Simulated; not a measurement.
**B6As: density, localisation and related maps**

```xyz
42
Lattice="6.0775 0.0000 0.0000 -3.0388 5.2633 0.0000 0.0000 0.0000 11.7489" Properties=species:S:1:pos:R:3 pbc="T T T"
B     3.0388    4.1799    1.3925
B     3.0387    0.6710    5.3088
B     0.0000    2.4254    9.2250
B     5.1393    0.5417    1.3925
B     2.1005    2.2962    5.3088
B    -0.9383    4.0506    9.2250
B     1.6694    2.5450    3.5884
B    -1.3694    4.2995    7.5046
B     4.7082    0.7906   11.4210
B     3.0388    0.1733    3.5884
B     0.0000    1.9277    7.5046
B     3.0388    3.6821   11.4210
B     4.4081    2.5450    3.5884
B     1.3693    4.2995    7.5046
B     1.3694    0.7906   11.4210
B     1.6694    4.4727    0.3279
B     1.6694    0.9638    4.2443
B    -1.3693    2.7183    8.1606
B    -1.6694    4.4727    0.3279
B     4.4081    0.9638    4.2443
B     1.3693    2.7183    8.1606
B     0.0000    1.5812    0.3279
B     3.0388    3.3356    4.2443
B     0.0000    5.0900    8.1606
B     3.9770    1.2127    2.5239
B     0.9383    2.9671    6.4402
B    -2.1005    4.7216   10.3565
B     3.0388    2.8379    2.5239
B     0.0000    4.5923    6.4402
B     0.0000    1.0834   10.3565
B     2.1005    1.2127    2.5239
B    -0.9382    2.9671    6.4402
B     2.1005    4.7216   10.3565
B     0.9382    0.5417    1.3925
B     3.9770    2.2962    5.3088
B     0.9383    4.0506    9.2250
As    0.0000    3.5089    3.1432
As    0.0000    0.0000    7.0595
As    3.0388    1.7544   10.9759
As    0.0000    3.5089    0.7731
As    0.0000    0.0000    4.6895
As    3.0388    1.7544    8.6057
```

Space group R-3m; a cell that goes back to a database of computed crystals (as listed there, or changed since), not necessarily the ambient phase.

The calculation used an electronic-structure code, DFT LDA, scalar-relativistic, plane waves, PAW.

Core electrons are frozen (PAW), and the valence fields are smoothed inside the atomic spheres.

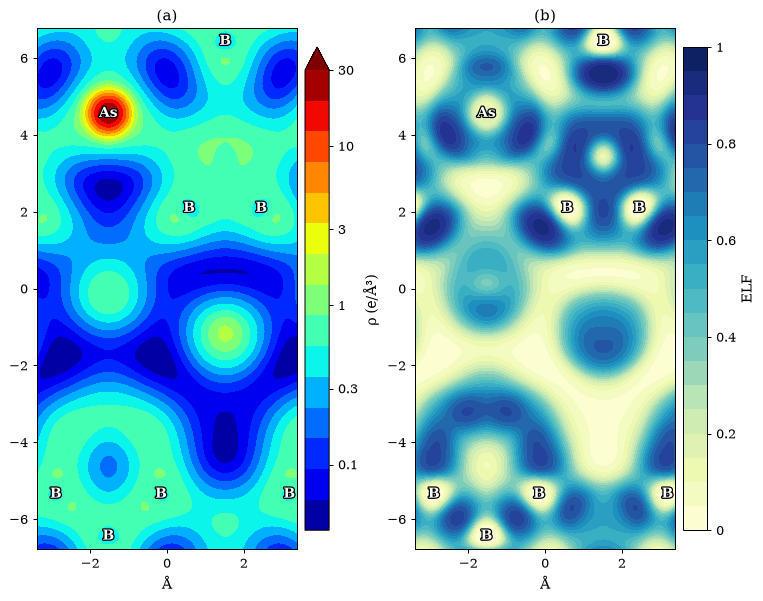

Figure 1. (a) valence pseudo-density; (b) electron localisation function on the (011) plane of the conventional cell.

Question: What does the map show?

Answer: The section cuts through B and As sites. Atoms just off the plane (B, 0.4 Å away and As, 0.7 Å away) can leave unmarked features too. B–B (1.76 Å): the density is about 0.8 e/Å³ at the midpoint; the ELF peaks at about 0.85 between the atoms. B–B (1.88 Å): the density is about 0.67 e/Å³ at the midpoint; the ELF peaks at about 0.80 between the atoms. Between the atoms the lowest density in this plane is 0.04 e/Å³.

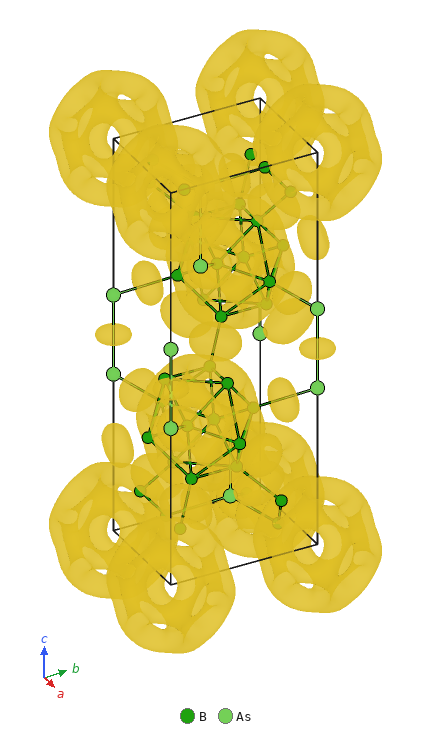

Figure 2. Isosurface of the electron localisation function at 0.7 (yellow), seen slightly off an axis. Core shells and regions of very low density are left out. Sticks mark near contacts.

Question: What do the ELF domains correspond to?

Answer: At this value the surface marks out three regions between bonded As–As atoms (shared pairs), 18 regions between bonded As–B atoms (shared pairs), nine regions between bonded B–B atoms (shared pairs) and three pockets between the atoms, centred on no nucleus (multi-centre or interstitial), counted in one cell of 42 atoms. Any copies at cell faces, edges or corners count once.


B–B (1.71 Å): the ELF peaks at about 0.85 between the atoms. B–As (1.98 Å): the ELF peaks at about 0.90 between the atoms.

Question: Does the calculation give a band gap?

Answer: It is gapped, with a Kohn–Sham gap of 2.7 eV on the k-point mesh (the band edges may lie off the mesh, which would make the gap smaller).

Time and hardware: a run of the LDA cell relaxation behind this (14 atoms in its input) needed 38 s on 4 threads of Intel Xeon at 2.7 GHz, with a peak memory of 0.61 GiB. Command: `dft run input.yaml --threads 4 --pin off --max-ram 12288MiB --backend cpu --events-out ev --progress --plain --runs-dir out`. The host was shared with other jobs. The program was a development build.
